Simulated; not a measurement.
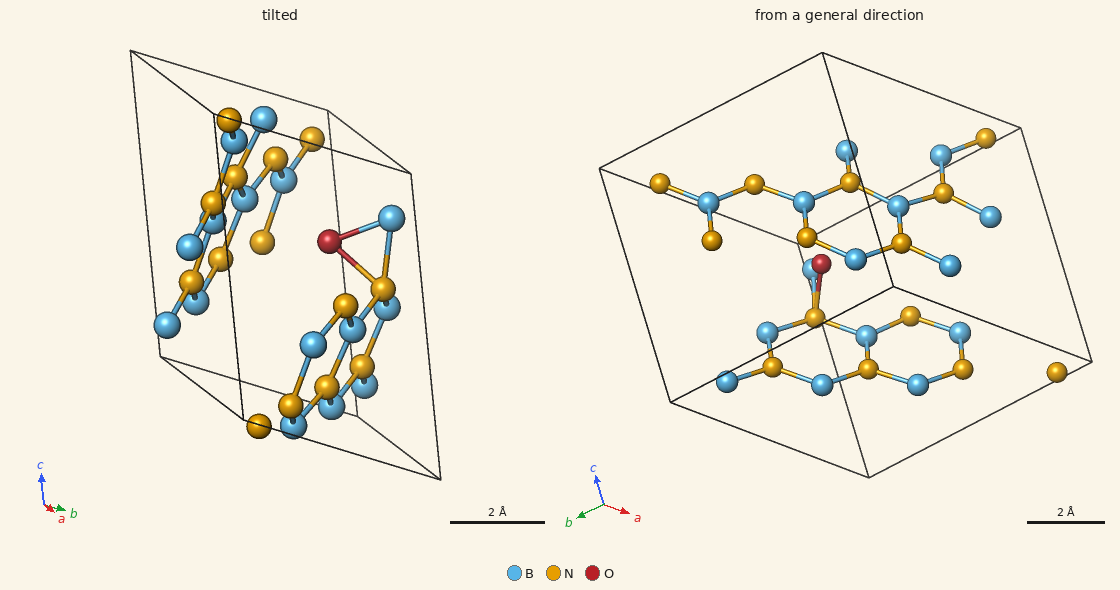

A ball-and-stick rendering, viewed slightly off an axis and from a general direction. The parallelepiped is the supercell. The host is BN, in a cell of 24 sites, and the cell is neutral.

Name the defect and give its surroundings.

Answer. An interstitial oxygen atom. It is bonded to one B and one N in a bent arrangement (about 1.5 Å to B, 1.5 Å to N).

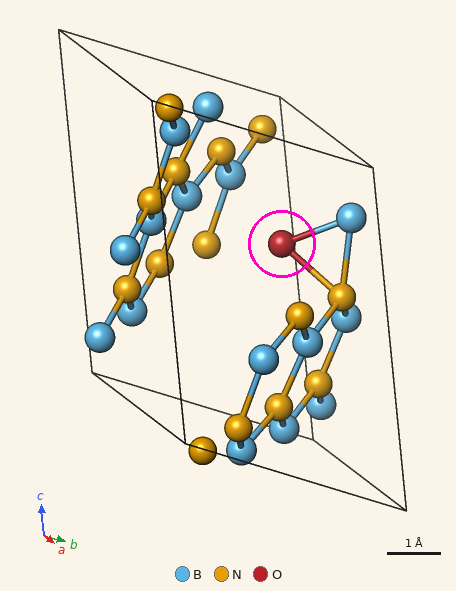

The same cell with a ring at the defect's site.

The atoms were relaxed in the host's cell with the program, DFT PBE+D3(BJ), scalar-relativistic, plane waves, PAW.

Cost: the PBE+D3(BJ) relaxation behind this (25 atoms in its input) took 43 s of wall time on 4 threads of Arm Neoverse V1, with a peak memory of 0.6 GiB. The machine was shared, so the time is rough. The program was a development build.
